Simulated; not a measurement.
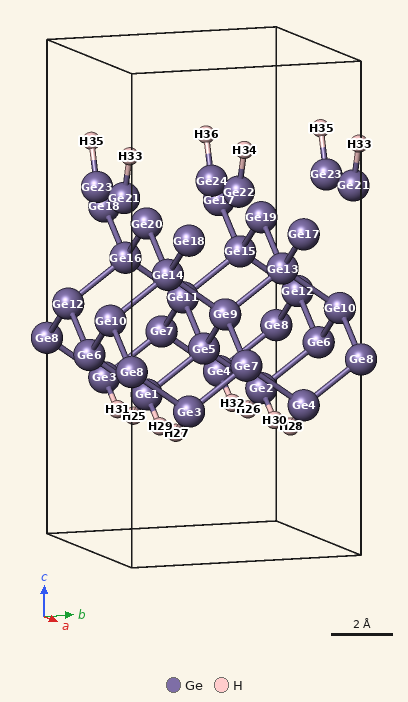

*The input geometry (ball-and-stick view of the cell of the calculation, with the vacuum cut short, seen slightly off an axis; atoms are numbered from 1 in the order of the input). An atom can appear more than once, as a periodic image.*

# Run report: Ge$_{2}$H, geometry relaxation (part 1 of 3)

System: Ge$_{2}$H (slab, 36 atoms in the cell).
Method: DFT PBE+D3(BJ), scalar-relativistic, plane waves, PAW, no spin polarisation.

The structure derives from an entry of the Crystallography Open Database. The input holds or restrains some coordinates. It belongs to a series of runs on one base structure; here: clean slab, lower planes held. Figures and captions count atoms from 1; the log counts them from 0 in places.

The input
```yaml
crystal:
  lattice:
    - [8.0601468066, 0.0, 0.0]
    - [0.0, 8.0601468066, 0.0]
    - [0.0, 0.0, 25.4739764922]
  atoms:
    - { symbol: Ge, position: [0.5, 0.25, 0.3487223879] }
    - { symbol: Ge, position: [0.5, 0.75, 0.3487223879] }
    - { symbol: Ge, position: [0.0, 0.25, 0.3487223879] }
    - { symbol: Ge, position: [0.0, 0.75, 0.3487223879] }
    - { symbol: Ge, position: [0.5, 0.5, 0.4046557879] }
    - { symbol: Ge, position: [0.5, 0.0, 0.4046557879] }
    - { symbol: Ge, position: [0.0, 0.5, 0.4046557879] }
    - { symbol: Ge, position: [0.0, 0.0, 0.4046557879] }
    - { symbol: Ge, position: [0.75, 0.5, 0.4605891879] }
    - { symbol: Ge, position: [0.75, 0.0, 0.4605891879] }
    - { symbol: Ge, position: [0.25, 0.5, 0.4605891879] }
    - { symbol: Ge, position: [0.25, 0.0, 0.4605891879] }
    - { symbol: Ge, position: [0.75, 0.75, 0.5165225878] }
    - { symbol: Ge, position: [0.75, 0.25, 0.5165225878] }
    - { symbol: Ge, position: [0.25, 0.75, 0.5165225878] }
    - { symbol: Ge, position: [0.25, 0.25, 0.5165225878] }
    - { symbol: Ge, position: [0.0, 0.75, 0.5724559878] }
    - { symbol: Ge, position: [0.0, 0.25, 0.5724559878] }
    - { symbol: Ge, position: [0.5, 0.75, 0.5724559878] }
    - { symbol: Ge, position: [0.5, 0.25, 0.5724559878] }
    - { symbol: Ge, position: [0.9100467127, 0.0, 0.6283893878] }
    - { symbol: Ge, position: [0.9100467127, 0.5, 0.6283893878] }
    - { symbol: Ge, position: [0.5899532873, 0.0, 0.6283893878] }
    - { symbol: Ge, position: [0.5899532873, 0.5, 0.6283893878] }
    - { symbol: H, position: [0.3450102959, 0.25, 0.3140459835] }
    - { symbol: H, position: [0.3450102959, 0.75, 0.3140459835] }
    - { symbol: H, position: [0.8450102959, 0.25, 0.3140459835] }
    - { symbol: H, position: [0.8450102959, 0.75, 0.3140459835] }
    - { symbol: H, position: [0.6549897041, 0.25, 0.3140459835] }
    - { symbol: H, position: [0.6549897041, 0.75, 0.3140459835] }
    - { symbol: H, position: [0.1549897041, 0.25, 0.3140459835] }
    - { symbol: H, position: [0.1549897041, 0.75, 0.3140459835] }
    - { symbol: H, position: [0.9758519657, 0.0, 0.6859540165] }
    - { symbol: H, position: [0.9758519657, 0.5, 0.6859540165] }
    - { symbol: H, position: [0.5241480343, 0.0, 0.6859540165] }
    - { symbol: H, position: [0.5241480343, 0.5, 0.6859540165] }
basis:
  ecutwfc: 420
kpoints:
  mp_grid: { grid: [3, 3, 1] }
hamiltonian:
  xc: pbe
  dispersion: d3bj
scf:
  occupations: { method: gaussian, width: 0.1 }
output:
  forces: true
  eigenvalues: true
relax:
  adjacent_minimum: "off"
  f_tol: 0.03
  max_steps: 70
  constraints: [{ sites: [0, 1, 2, 3, 4, 5, 6, 7, 8, 9, 10, 11] }]
efield:
  axis: 3
  dipole_correction: true
  ramp_width: 0.04
```

Launch command:
```bash
dft run input.yaml --threads 8 --pin off --max-ram 20480MiB --backend cpu --events-out ev --progress --plain --runs-dir out
```

The program's output
```
Engine: dft, aarch64-unknown-linux-gnu
Pseudopotentials: kind: paw
Pseudopotential: Ge, paw, valence charge 14, recommended cutoff 420 eV (normal), Ge.paw
Pseudopotential: H, paw, valence charge 1, recommended cutoff 420 eV (normal), H.paw
Functional definition: PBE
  parameter kappa = 0.804
  parameter beta = 0.06672455060314922
  exchange = pbe_x(kappa = kappa, mu = beta*pi^2/3)
  correlation = pbe_c(beta = beta)
Crystal: 36 atoms, lattice volume = 1654.942 Å³
Basis set: ecut = 420 eV, 32413 PW (Γ), exchange–correlation on 108×108×360 points (8 copies of the dense FFT grid, shifted against one another)
Bands: 210, of which v1, the nominal top of the filled ones, is band 174 counted from 1 (173 counted from 0)
Symmetry: 8 space group operations
Space group: Pmm2 (ITA 25), of the structure as read, at distance tolerance 1.2e-4 Å
k-points: 4 of 9
Non-local potential: Ge, projectors of the file, l = 0: 2, l = 1: 2, l = 2: 3, l = 3: 1
Non-local potential: H, projectors of the file, l = 0: 2, l = 1: 1
PAW form: soft (Blöchl's): semilocal exchange-correlation on the pseudo side does not see the compensation charge
PAW one-centre angular grid: Ge, 590 points (default); XC on 64 Gauss nodes
PAW one-centre angular grid: H, 110 points (default); XC on 64 Gauss nodes
Initial density: superposition of atomic densities (neutral atoms: chi_scale 0, normalization atom), corrected by the library's trained network
Initial wavefunctions: pseudopotential atomic-orbital guess
Functional: x = pbe(κ = 0.804, μ = 0.2195149727645171), c = pbe(β = 0.06672455060314922)
SCF iter   1: F=—  HF=-103270.998399 eV  |F-HF|=—  |Δ(HF+E_count)|=         —  Δρ=1.18e-3  dr2=6.12e-2  ethr=1.77e-3  p=-0.118 e·Å  D=-1.29e-2 V/Å  ΔV_dip=0.33 eV  dr2_dipole=3.45e-3  V_vac-E_F(+/−)=4.49/4.16 eV  ⟨swp⟩=6.2  Hψ=3178  notcnv=0  defer=17
efield: sawtooth ramp at fractional position 0.9800 (placed from the atoms, in the widest stretch of the axis that holds none; the zero of the levels goes with the place), width 0.0400; the density the first Hamiltonian is built on has a dipole p = -0.118 e·Å; the dipole correction subtracts the counter field D = -1.29e-2 V/Å, which shifts the + side's vacuum level by +0.33 eV against the − side's; the planar-averaged density in the ramp window peaks in size at 1.1e-5 e/Å³
preconditioner: auto → Resta (q_TF=auto, 2.104 Å⁻¹)  ε∞=1.6  [insulator: Δε(μ)=0.656 eV  Ē_g=21.741 eV  σ=0.100 eV  W_gap=1.00  n_scr=252 (ndim 8)  ℏωp=17.0 eV  f_vac=0.597  D(μ)=0.00/eV (n_scr^D=0)  ε∞_Penn≈1.6  vacuum switching on, ρ_ref=3.4e-2 e/Å³]
SCF iter   2: F=—  HF=-103270.993507 eV  |F-HF|=—  |Δ(HF+E_count)|=   4.89e-3  Δρ=7.39e-4  dr2=4.87e-2  ethr=1.76e-5  p=-0.026 e·Å  D=-2.84e-3 V/Å  ΔV_dip=0.07 eV  dr2_dipole=1.80e-2  V_vac-E_F(+/−)=4.25/4.18 eV  ⟨swp⟩=3.0  Hψ=1869  notcnv=0  defer=37
SCF iter   3: F=—  HF=-103271.002695 eV  |F-HF|=—  |Δ(HF+E_count)|=   9.19e-3  Δρ=6.16e-4  dr2=1.09e-1  ethr=1.40e-5  p=-0.157 e·Å  D=-1.72e-2 V/Å  ΔV_dip=0.44 eV  dr2_dipole=5.06e-2  V_vac-E_F(+/−)=4.35/3.92 eV  ⟨swp⟩=2.0  Hψ=879  notcnv=0  defer=37  recentre
SCF iter   4: F=—  HF=-103270.989671 eV  |F-HF|=—  |Δ(HF+E_count)|=   1.30e-2  Δρ=4.56e-4  dr2=8.71e-3  ethr=1.40e-5  p=-0.059 e·Å  D=-6.50e-3 V/Å  ΔV_dip=0.17 eV  dr2_dipole=1.91e-3  V_vac-E_F(+/−)=4.28/4.11 eV  ⟨swp⟩=2.0  Hψ=978  notcnv=0  defer=38
SCF iter   5: F=—  HF=-103270.990982 eV  |F-HF|=—  |Δ(HF+E_count)|=   1.31e-3  Δρ=2.21e-4  dr2=9.31e-4  ethr=2.50e-6  p=-0.072 e·Å  D=-7.84e-3 V/Å  ΔV_dip=0.20 eV  dr2_dipole=2.87e-7  V_vac-E_F(+/−)=4.25/4.05 eV  ⟨swp⟩=2.0  Hψ=830  notcnv=0  defer=38
SCF iter   6: F=—  HF=-103270.991625 eV  |F-HF|=—  |Δ(HF+E_count)|=   6.43e-4  Δρ=4.52e-5  dr2=3.33e-5  ethr=2.67e-7  p=-0.068 e·Å  D=-7.43e-3 V/Å  ΔV_dip=0.19 eV  dr2_dipole=3.09e-9  V_vac-E_F(+/−)=4.21/4.02 eV  ⟨swp⟩=2.0  Hψ=939  notcnv=0  defer=38
SCF iter   7: F=-103270.991660 eV  HF=-103270.991658 eV  |F-HF|=1.71e-6  |Δ(HF+E_count)|=   3.31e-5  Δρ=1.69e-5  dr2=5.26e-6  ethr=6.47e-9  p=-0.068 e·Å  D=-7.42e-3 V/Å  ΔV_dip=0.19 eV  dr2_dipole=1.21e-8  V_vac-E_F(+/−)=4.21/4.02 eV  ⟨swp⟩=11.8  Hψ=3684  notcnv=0
SCF 1 converged in 7 iterations: F = -103270.991660 eV  dr2 = 5.26e-6
  greatest PAW one-centre occupation: 0.998 electrons in one spin orbital (limit 2), on the Ge atom at site 3 (counted from 0), in its partial waves of l = 2
relax step   1: F+E_penalty+E_count = -103270.99166000 eV  Δ(F+E_penalty+E_count) = +0.000e0 eV  max|allowed force component| = 1.006e0 eV/Å  Δτ_max = 0.0000 Å  (7 SCF iters, dr2 threshold 2.25e-5 eV, accepted)
Initial density: handed on by an earlier stage of this run
Initial wavefunctions: those handed on with the density
iter 1 solved again at ethr=1.49e-4 eV; its pass at ethr=3.10e-3 eV (dr2=5.20e-1 eV) is discarded
SCF iter   1: F=—  HF=-103271.550288 eV  |F-HF|=—  |Δ(HF+E_count)|=         —  Δρ=7.43e-3  dr2=5.33e-1  ethr=1.49e-4  p=-0.068 e·Å  D=-7.42e-3 V/Å  ΔV_dip=0.19 eV  dr2_dipole=3.19e-2  V_vac-E_F(+/−)=4.37/4.18 eV  ⟨swp⟩=1.2  Hψ=2658  notcnv=0  defer=90
efield: sawtooth ramp at fractional position 0.9800 (handed on by an earlier solve), width 0.0400; the density the first Hamiltonian is built on has a dipole p = -0.068 e·Å; the dipole correction subtracts the counter field D = -7.42e-3 V/Å, which shifts the + side's vacuum level by +0.19 eV against the − side's; the planar-averaged density in the ramp window peaks in size at 2.9e-6 e/Å³
preconditioner: auto → Resta (q_TF=auto, 2.104 Å⁻¹)  ε∞=1.6  [insulator: Δε(μ)=0.960 eV  Ē_g=21.834 eV  σ=0.100 eV  W_gap=1.00  n_scr=252 (ndim 8)  ℏωp=17.0 eV  f_vac=0.602  D(μ)=0.00/eV (n_scr^D=0)  ε∞_Penn≈1.6  vacuum switching on, ρ_ref=3.5e-2 e/Å³]
SCF iter   2: F=—  HF=-103271.525085 eV  |F-HF|=—  |Δ(HF+E_count)|=   2.52e-2  Δρ=3.56e-3  dr2=3.59e-1  ethr=1.49e-4  p=0.194 e·Å  D=2.12e-2 V/Å  ΔV_dip=-0.54 eV  dr2_dipole=1.41e-1  V_vac-E_F(+/−)=4.04/4.58 eV  ⟨swp⟩=2.2  Hψ=909  notcnv=0  defer=90
SCF iter   3: F=—  HF=-103271.709629 eV  |F-HF|=—  |Δ(HF+E_count)|=   1.85e-1  Δρ=2.92e-3  dr2=1.80e0  ethr=1.03e-4  p=-0.323 e·Å  D=-3.53e-2 V/Å  ΔV_dip=0.90 eV  dr2_dipole=7.95e-1  V_vac-E_F(+/−)=4.66/3.76 eV  ⟨swp⟩=2.5  Hψ=1090  notcnv=0  defer=113  recentre
SCF iter   4: F=—  HF=-103271.484075 eV  |F-HF|=—  |Δ(HF+E_count)|=   2.26e-1  Δρ=1.00e-3  dr2=9.75e-3  ethr=1.03e-4  p=0.030 e·Å  D=3.29e-3 V/Å  ΔV_dip=-0.08 eV  dr2_dipole=1.19e-3  V_vac-E_F(+/−)=4.25/4.34 eV  ⟨swp⟩=2.2  Hψ=990  notcnv=0  defer=109
SCF iter   5: F=—  HF=-103271.485008 eV  |F-HF|=—  |Δ(HF+E_count)|=   9.32e-4  Δρ=1.85e-4  dr2=9.71e-4  ethr=2.80e-6  p=0.003 e·Å  D=3.01e-4 V/Å  ΔV_dip=-0.01 eV  dr2_dipole=1.35e-5  V_vac-E_F(+/−)=4.31/4.32 eV  ⟨swp⟩=2.0  Hψ=957  notcnv=0  defer=109
SCF iter   6: F=—  HF=-103271.484998 eV  |F-HF|=—  |Δ(HF+E_count)|=   9.92e-6  Δρ=8.40e-5  dr2=2.65e-4  ethr=2.79e-7  p=-0.004 e·Å  D=-4.46e-4 V/Å  ΔV_dip=0.01 eV  dr2_dipole=3.49e-6  V_vac-E_F(+/−)=4.32/4.31 eV  ⟨swp⟩=2.0  Hψ=920  notcnv=0  defer=109
SCF iter   7: F=-103271.484999 eV  HF=-103271.484992 eV  |F-HF|=6.30e-6  |Δ(HF+E_count)|=   5.35e-6  Δρ=3.51e-5  dr2=1.80e-5  ethr=1.82e-8  p=-0.009 e·Å  D=-9.33e-4 V/Å  ΔV_dip=0.02 eV  dr2_dipole=2.50e-8  V_vac-E_F(+/−)=4.33/4.31 eV  ⟨swp⟩=11.0  Hψ=3865  notcnv=0
SCF 2 converged in 7 iterations: F = -103271.484999 eV  dr2 = 1.80e-5
[... from here on the iterations of each SCF are left out, up to the last one ...]
relax step   2: F+E_penalty+E_count = -103271.48499867 eV  Δ(F+E_penalty+E_count) = -4.933e-1 eV  max|allowed force component| = 5.298e-1 eV/Å  Δτ_max = 0.1933 Å  (7 SCF iters, dr2 threshold 6.33e-5 eV, accepted)
efield: sawtooth ramp at fractional position 0.9800 (handed on by an earlier solve), width 0.0400; the density the first Hamiltonian is built on has a dipole p = -0.009 e·Å; the dipole correction subtracts the counter field D = -9.34e-4 V/Å, which shifts the + side's vacuum level by +0.02 eV against the − side's; the planar-averaged density in the ramp window peaks in size at 1.0e-6 e/Å³
preconditioner: auto → Resta (q_TF=auto, 2.104 Å⁻¹)  ε∞=1.6  [insulator: Δε(μ)=0.929 eV  Ē_g=21.814 eV  σ=0.100 eV  W_gap=1.00  n_scr=252 (ndim 8)  ℏωp=17.0 eV  f_vac=0.601  D(μ)=0.00/eV (n_scr^D=0)  ε∞_Penn≈1.6  vacuum switching on, ρ_ref=3.5e-2 e/Å³]
SCF 3 converged in 7 iterations: F = -103271.509066 eV  dr2 = 3.20e-6
relax step   3: F+E_penalty+E_count = -103271.50906649 eV  Δ(F+E_penalty+E_count) = -2.407e-2 eV  max|allowed force component| = 4.754e-1 eV/Å  Δτ_max = 0.1104 Å  (7 SCF iters, dr2 threshold 1.75e-5 eV, accepted)
efield: sawtooth ramp at fractional position 0.9800 (handed on by an earlier solve), width 0.0400; the density the first Hamiltonian is built on has a dipole p = 0.008 e·Å; the dipole correction subtracts the counter field D = 9.16e-4 V/Å, which shifts the + side's vacuum level by -0.02 eV against the − side's; the planar-averaged density in the ramp window peaks in size at 6.2e-7 e/Å³
preconditioner: auto → Resta (q_TF=auto, 2.104 Å⁻¹)  ε∞=1.6  [insulator: Δε(μ)=0.931 eV  Ē_g=21.799 eV  σ=0.100 eV  W_gap=1.00  n_scr=252 (ndim 8)  ℏωp=17.0 eV  f_vac=0.601  D(μ)=0.00/eV (n_scr^D=0)  ε∞_Penn≈1.6  vacuum switching on, ρ_ref=3.4e-2 e/Å³]
SCF 4 converged in 6 iterations: F = -103271.567512 eV  dr2 = 2.56e-5
relax step   4: F+E_penalty+E_count = -103271.56751167 eV  Δ(F+E_penalty+E_count) = -5.845e-2 eV  max|allowed force component| = 2.817e-2 eV/Å  Δτ_max = 0.0810 Å  (6 SCF iters, dr2 threshold 6.26e-5 eV, accepted)
iter 1 solved again at ethr=7.30e-9 eV; its pass at ethr=3.10e-3 eV (dr2=2.54e-5 eV) is discarded
SCF iter   1: F=—  HF=-103271.567377 eV  |F-HF|=—  |Δ(HF+E_count)|=         —  Δρ=1.96e-5  dr2=2.54e-5  ethr=7.30e-9  p=-0.014 e·Å  D=-1.50e-3 V/Å  ΔV_dip=0.04 eV  dr2_dipole=5.78e-12  V_vac-E_F(+/−)=4.31/4.27 eV  ⟨swp⟩=1.0  Hψ=1968  notcnv=0
efield: sawtooth ramp at fractional position 0.9800 (handed on by an earlier solve), width 0.0400; the density the first Hamiltonian is built on has a dipole p = -0.014 e·Å; the dipole correction subtracts the counter field D = -1.50e-3 V/Å, which shifts the + side's vacuum level by +0.04 eV against the − side's; the planar-averaged density in the ramp window peaks in size at 6.6e-7 e/Å³
preconditioner: auto → Resta (q_TF=auto, 2.104 Å⁻¹)  ε∞=1.6  [insulator: Δε(μ)=0.928 eV  Ē_g=21.803 eV  σ=0.100 eV  W_gap=1.00  n_scr=252 (ndim 8)  ℏωp=17.0 eV  f_vac=0.600  D(μ)=0.00/eV (n_scr^D=0)  ε∞_Penn≈1.6  vacuum switching on, ρ_ref=3.4e-2 e/Å³]
SCF iter   2: F=—  HF=-103271.567531 eV  |F-HF|=—  |Δ(HF+E_count)|=   1.55e-4  Δρ=1.42e-5  dr2=2.45e-5  ethr=7.30e-9  p=-0.014 e·Å  D=-1.49e-3 V/Å  ΔV_dip=0.04 eV  dr2_dipole=1.17e-7  V_vac-E_F(+/−)=4.31/4.27 eV  ⟨swp⟩=2.0  Hψ=897  notcnv=0
SCF iter   3: F=—  HF=-103271.567528 eV  |F-HF|=—  |Δ(HF+E_count)|=   3.51e-6  Δρ=8.33e-6  dr2=1.36e-6  ethr=7.03e-9  p=-0.013 e·Å  D=-1.47e-3 V/Å  ΔV_dip=0.04 eV  dr2_dipole=5.61e-9  V_vac-E_F(+/−)=4.31/4.27 eV  ⟨swp⟩=2.0  Hψ=850  notcnv=0
SCF iter   4: F=—  HF=-103271.567528 eV  |F-HF|=—  |Δ(HF+E_count)|=   7.17e-7  Δρ=2.71e-6  dr2=1.96e-6  ethr=3.91e-10  p=-0.014 e·Å  D=-1.49e-3 V/Å  ΔV_dip=0.04 eV  dr2_dipole=8.46e-7  V_vac-E_F(+/−)=4.31/4.27 eV  ⟨swp⟩=2.0  Hψ=925  notcnv=0
SCF iter   5: F=—  HF=-103271.567528 eV  |F-HF|=—  |Δ(HF+E_count)|=   2.09e-7  Δρ=1.07e-6  dr2=1.32e-7  ethr=3.91e-10  p=-0.013 e·Å  D=-1.44e-3 V/Å  ΔV_dip=0.04 eV  dr2_dipole=4.85e-8  V_vac-E_F(+/−)=4.31/4.27 eV  ⟨swp⟩=2.0  Hψ=827  notcnv=0
SCF iter   6: F=-103271.567528 eV  HF=-103271.567528 eV  |F-HF|=3.09e-9  |Δ(HF+E_count)|=   1.01e-8  Δρ=4.70e-7  dr2=4.13e-9  ethr=2.87e-11  p=-0.013 e·Å  D=-1.45e-3 V/Å  ΔV_dip=0.04 eV  dr2_dipole=4.91e-10  V_vac-E_F(+/−)=4.31/4.27 eV  ⟨swp⟩=7.0  Hψ=2373  notcnv=0
SCF 5 converged in 6 iterations: F = -103271.567528 eV  dr2 = 4.13e-9
  greatest PAW one-centre occupation: 0.998 electrons in one spin orbital (limit 2), on the Ge atom at site 1 (counted from 0), in its partial waves of l = 2
relax step   5: F+E_penalty+E_count = -103271.56752818 eV  Δ(F+E_penalty+E_count) = -1.651e-5 eV  max|allowed force component| = 2.814e-2 eV/Å  Δτ_max = 0.0000 Å  (6 SCF iters, accepted)
```

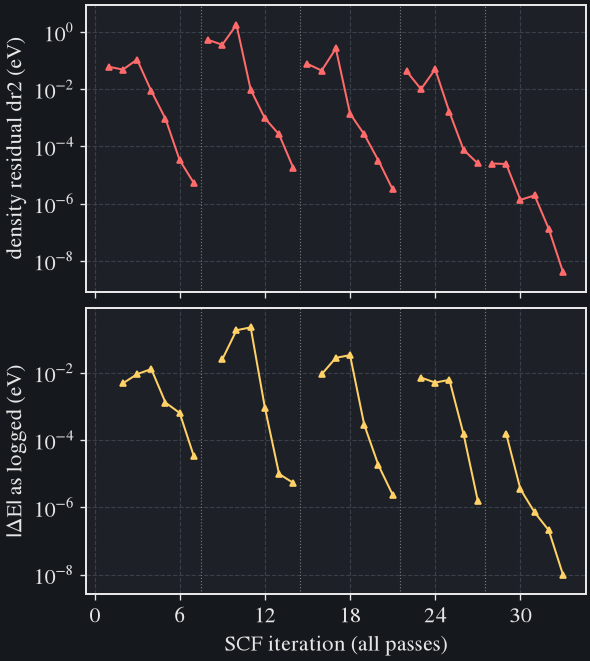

*Convergence of the self-consistent field: density residual dr2 and size of the energy change against the SCF iteration. The dotted lines part the SCF passes of the relaxation: geometry steps, rejected trials and re-solves on a re-selected basis.*

The 5 passes take 6 to 7 iterations each, 33 in all.

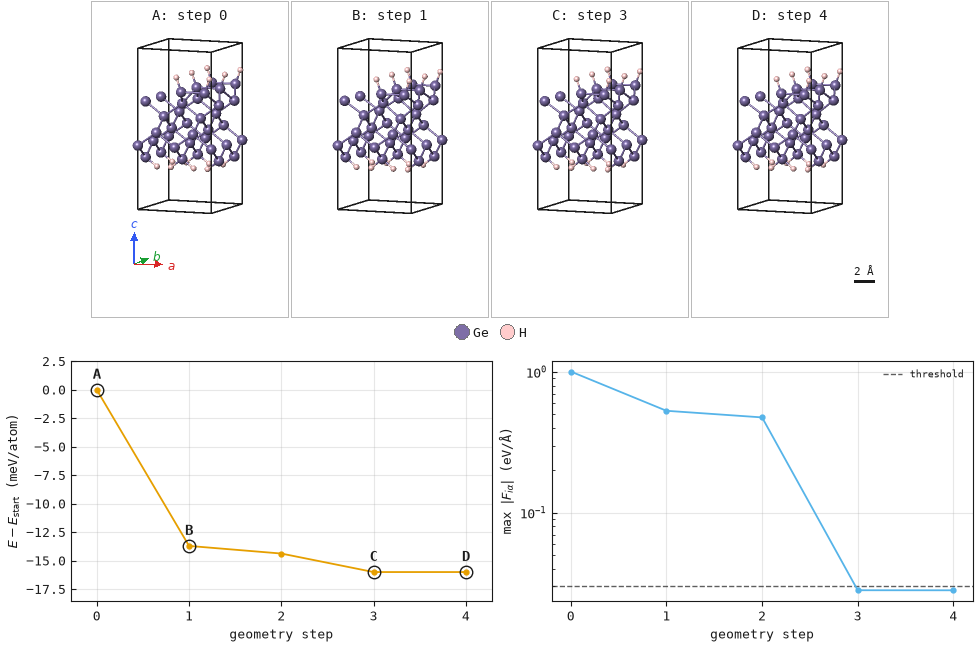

*Frames of the restrained relaxation (ball-and-stick view of the cell of the calculation, with the vacuum cut short, seen slightly off an axis) above the curves, on which the letters mark them (the first geometry is step 0 here and step 1 in the log).*

A run of the PBE+D3(BJ) relaxation behind this (36 atoms in its input) took 2.1 min (wall time) on 8 threads of Arm Neoverse V1, with a peak memory of 5.3 GiB. The host was shared with other jobs. The program was a development build.
